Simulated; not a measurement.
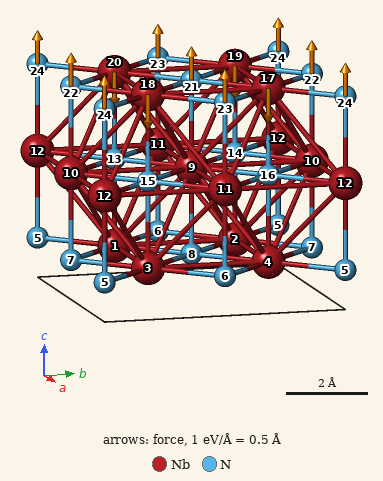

Starting geometry of a slab of composition NbN (cut from the Fm-3m phase) with the computed forces as orange arrows. A ball-and-stick model of the cell of the calculation, outlined in the plane, without the vacuum (origin shifted), seen slightly off an axis.

Case: clean slab, lower planes held. The slab is the (1 0 0) face of NbN. 8 atoms are held fixed.

Level of theory: DFT PBE+D3(BJ), scalar-relativistic, plane waves, PAW. (plane-wave cutoff 420 eV; k-point mesh 3 × 3 × 1; occupations gaussian; smearing width 0.1 eV; no spin polarisation; dipole correction; atoms relaxed in a fixed cell; force threshold 0.03 eV/Å; at most 70 steps)

Is this structure relaxed? If not, where do the atoms go?

It isn't relaxed: the largest force vector, on Nb atoms, is 1.83 eV/Å. The atoms end up moving mostly along the starting forces (cosine between the two patterns 0.93). The energy falls by 1.148 eV per cell of the calculation in 4 geometry steps. Largest force component left free by the constraints: 1.8 eV/Å at the start, 0.0074 eV/Å at the end. The largest moves, 0.19 Å, are those of N21, N22, N23 and N24. N21 goes along the normal (+c). Largest moves by element: N 0.19 Å, Nb 0.10 Å. The lattice vectors keep their values. Among the contacts that change: Nb10–N22 2.192 → 2.344 Å, Nb10–Nb17 3.101 → 3.002 Å, N13–Nb20 2.192 → 2.125 Å, Nb1–N13 2.192 → 2.155 Å. Bond angles that change, for instance: Nb17–N22–Nb20 180.0° → 164.8°, Nb10–N22–Nb17 90.0° → 82.4°, Nb9–N16–Nb12 180.0° → 176.1°.

Run time: a run of the PBE+D3(BJ) relaxation behind this (24 atoms in its input) took 42 s of wall time on 4 threads of Intel Xeon Platinum 8223CL (Skylake/Cascade Lake), with a peak memory of 1.6 GiB. The command was `dft run input.yaml --threads 4 --pin off --max-ram 10240MiB --backend cpu --events-out ev --progress --plain --runs-dir out`. The host was shared, and the program was a development build.
